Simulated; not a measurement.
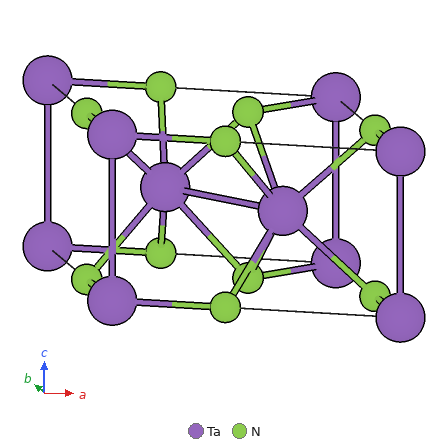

System: TaN, space group P-62m (No. 189). The picture shows the conventional cell.

The given structure:
```
CELL_PARAMETERS angstrom
5.19344 0.00000 0.00000
-2.59672 4.49766 0.00000
0.00000 0.00000 2.90023
ATOMIC_POSITIONS crystal
Ta 0.33333 0.66667 0.50000
Ta 0.66667 0.33333 0.50000
Ta 0.00000 0.00000 0.00000
N 0.39239 0.00000 0.00000
N 0.60761 0.60761 0.00000
N 0.00000 0.39239 0.00000
```

One of the inputs:
```
crystal:
  lattice:
    - [5.1930893013, 0.0, 0.0]
    - [-2.5965446507, 4.4973472591, 0.0]
    - [0.0, 0.0, 2.9006320396]
  atoms:
    - { symbol: Ta, position: [0.3333333333, 0.6666666667, 0.5], spin: 0.05 }
    - { symbol: Ta, position: [0.6666666667, 0.3333333333, 0.5], spin: 0.05 }
    - { symbol: Ta, position: [0.0, 0.0, 0.0], spin: -0.05 }
    - { symbol: "N", position: [0.3926331975, 0.0, 0.0] }
    - { symbol: "N", position: [0.6073668025, 0.6073668025, 0.0] }
    - { symbol: "N", position: [0.0, 0.3926331975, 0.0] }
basis:
  ecutwfc: 500
  ecutrho_ratio: 4
kpoints:
  mp_grid: { grid: [6, 6, 8] }
hamiltonian:
  xc: r2scan
  dispersion: rvv10
scf:
  occupations: { method: gaussian, width: 0.05 }
output:
  forces: true
  stress: true
  eigenvalues: true
  populations: true
magnetization:
  spin_polarized: true
relax:
  f_tol: 0.01
  max_steps: 40
  cell: { stress_tol: 0.1, fix: [volume] }
```

Launched with:
```bash
dft run input.yaml --threads 4 --pin off --max-ram 8192MiB --backend cpu --events-out ev --progress --plain --runs-dir out
```

How it was computed, with an electronic-structure code: plane-wave density functional theory, PAW datasets, Gaussian smearing 0.05 eV: equation of state, the given zero-pressure cell scaled in volume with shape and atoms relaxed (as far as symmetry leaves them free). Level: r2SCAN with rVV10, collinear spin. The state reached is without moments.

exact exchange fraction 0; fraction rule fixed; exchange screening 0 1/Å; wave cutoff 500 eV; k mesh 6×6×8.

V(given) is 11.29 Å³/atom.

Predict the energy above the given cell and pressure against V/V(given). The V/V(given) takes the values 0.96, 0.98, 1.00, 1.02, 1.04.

The energy above the given cell is 20.07 meV/atom at V/V(given) 0.96 and 17.48 meV/atom at 1.04; the lowest computed point is at V/V(given) 1.00 (0.00 meV/atom), and no other minimum shows. The pressure falls from 14.76 GPa at V/V(given) 0.96 to −11.98 GPa at 1.04, and changes sign near 1.00. The bulk modulus is 332 GPa. The bulk modulus pressure slope is 4.28. The gap on the k mesh is 0 eV.

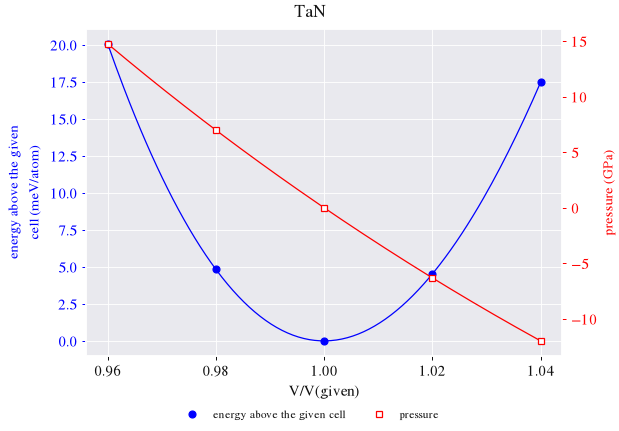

Limits of the calculation: filled bands differ between k-points; no spin-orbit coupling, which matters for these elements; in some of the runs the starting moments died away.

Cost: 5 of the runs behind this (inputs of 6 atoms) took 57 to 74 s of wall time each (median 68 s), on 4 threads of Arm Neoverse V2. The hosts were shared, and the program was a development build.
